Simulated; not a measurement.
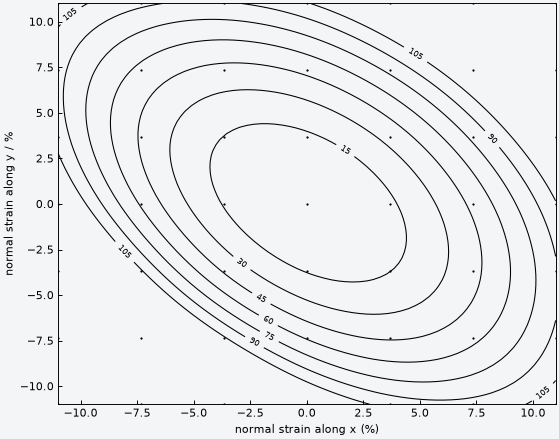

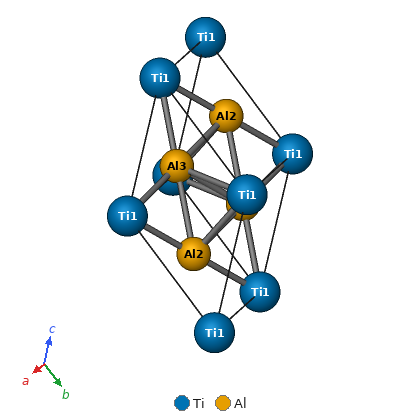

Energy landscape of TiAl3 (I4/mmm, No. 139; 4 atoms in the cell). 
- The energy is mapped over two homogeneous strains (x along [1 0 0], y along [0 1 0], z along [0 0 1] of the conventional cell).
- First axis: normal strain along x. Second axis: normal strain along y.
- Nothing is relaxed (fractional coordinates fixed).
- The scan uses a 7 × 7 grid; 28 points were computed and 21 follow by symmetry.
- Points are written as (first, second).
- All energies are given in meV/atom relative to the lowest grid point.
- All numbers below come from an electronic-structure code, DFT LDA, scalar-relativistic, plane waves, PAW. Settings: cutoff 520 eV, k-mesh 14×14×14, gaussian smearing 0.15 eV, no spin polarisation.

The picture shows contour lines labelled in meV/atom (none above 105), dots at the grid points. Between grid points the surface is interpolated. The second picture is the structure at the lowest point

### Summarise what can be read from the map.

The lowest grid point is at (0.0 %, 0.0 %). It is the only kind of minimum in the scanned range. The highest grid point, (−11.0 %, −11.0 %), lies 481 meV/atom above the lowest. Round the minimum the valley is somewhat tilted: raising normal strain along x shifts the best value of normal strain along y downwards (coupling k₁₂/√(k₁₁k₂₂) about 0.4).

The input of one point:

```yaml
crystal:
  lattice:
    - [-1.88934073, 1.88934073, 4.2417642881]
    - [1.88934073, -1.88934073, 4.2417642881]
    - [1.88934073, 1.88934073, -4.2417642881]
  atoms:
    - { symbol: Ti, position: [0.0, 0.0, 0.0] }
    - { symbol: Al, position: [0.5, 0.5, 0.0] }
    - { symbol: Al, position: [0.75, 0.25, 0.5] }
    - { symbol: Al, position: [0.25, 0.75, 0.5] }
basis:
  ecutwfc: 520.0
kpoints:
  mp_grid: { grid: [14, 14, 14] }
hamiltonian:
  xc: lda
  pseudopotentials: { kind: paw, paw: { folder: soft_1 } }
scf:
  occupations: { method: gaussian, width: 0.15 }
output:
  forces: true
  stress: true
  eigenvalues: true
```

Time for the 28 points that were run: 13 min on 2 threads of Arm Neoverse N1, with other jobs on the host.
